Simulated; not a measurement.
Take the following structure.

```cif
data_structure
_symmetry_space_group_name_H-M 'P 1'
_symmetry_Int_Tables_number 1
_cell_length_a 5.8788
_cell_length_b 5.8788
_cell_length_c 5.8788
_cell_angle_alpha 90.000
_cell_angle_beta 90.000
_cell_angle_gamma 90.000
_cell_volume 203.17
loop_
_atom_site_label
_atom_site_type_symbol
_atom_site_fract_x
_atom_site_fract_y
_atom_site_fract_z
_atom_site_occupancy
In1 In 0.00000 0.00000 0.00000 1
P1 P 0.25000 0.25000 0.25000 1
In2 In 0.00000 0.50000 0.50000 1
P2 P 0.25000 0.75000 0.75000 1
In3 In 0.50000 0.00000 0.50000 1
P3 P 0.75000 0.25000 0.75000 1
In4 In 0.50000 0.50000 0.00000 1
P4 P 0.75000 0.75000 0.25000 1
```

Describe what this structure looks like.

The formula is InP. The symmetry is that of F-43m (No. 216), on a face-centred cubic lattice. It belongs to the family called zinc blende (sphalerite type). One cell contains 4 In, 4 P, 8 atoms in all. The polyhedra are InP4 tetrahedra; they share corners. Each In atom has four P in a tetrahedral arrangement at 2.55 Å around it. Around each P lie four In in a tetrahedral arrangement at 2.55 Å. The bonds build a three-dimensional framework.

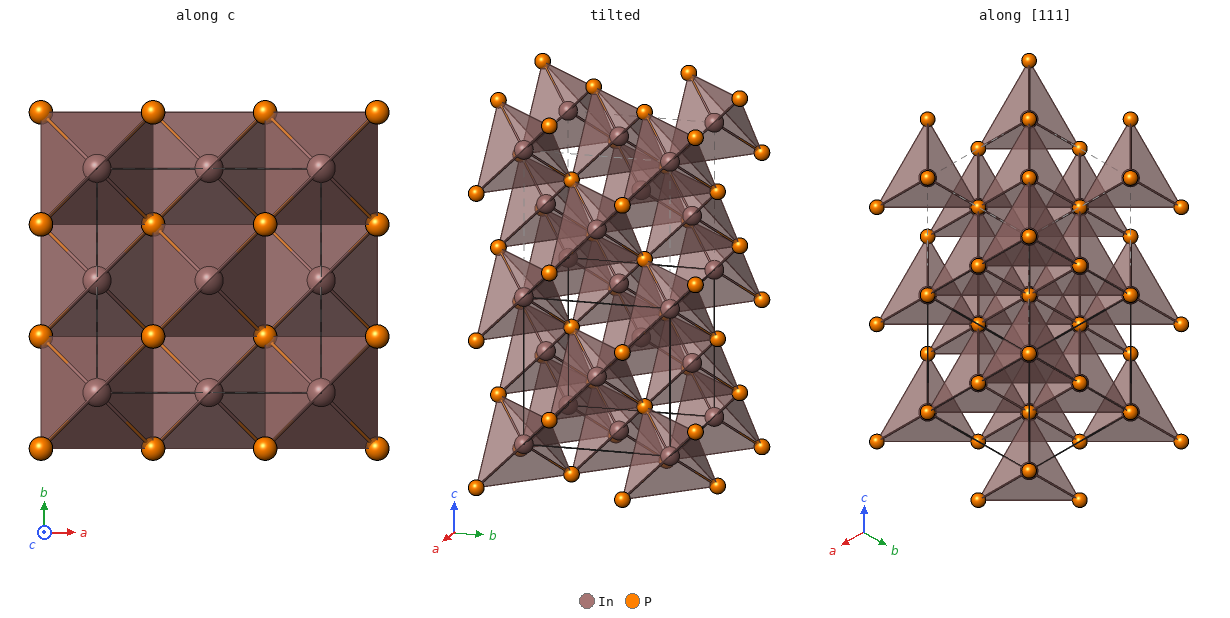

View along the c axis, slightly off an axis and along [111], drawn as a polyhedral model. The conventional unit cell (solid box) is repeated to 1×1×2 cells. Some atoms of the next cells are drawn as well.

Its origin is a structure as deposited in the Crystallography Open Database. The cell was then strained or its atoms displaced on purpose. A calculation with the program used it as input.

Time and hardware: the PBE single point behind this (2 atoms in its input) needed 0.95 s of wall time on 4 threads of AMD EPYC 7R43 (Zen 3), with a peak memory of 0.41 GiB. Launch command: `dft run input.yaml --threads 4 --pin off --max-ram 7168MiB --backend cpu --events-out ev --progress --plain --runs-dir out`. The host was shared, so the time is rough. The program was a development build.
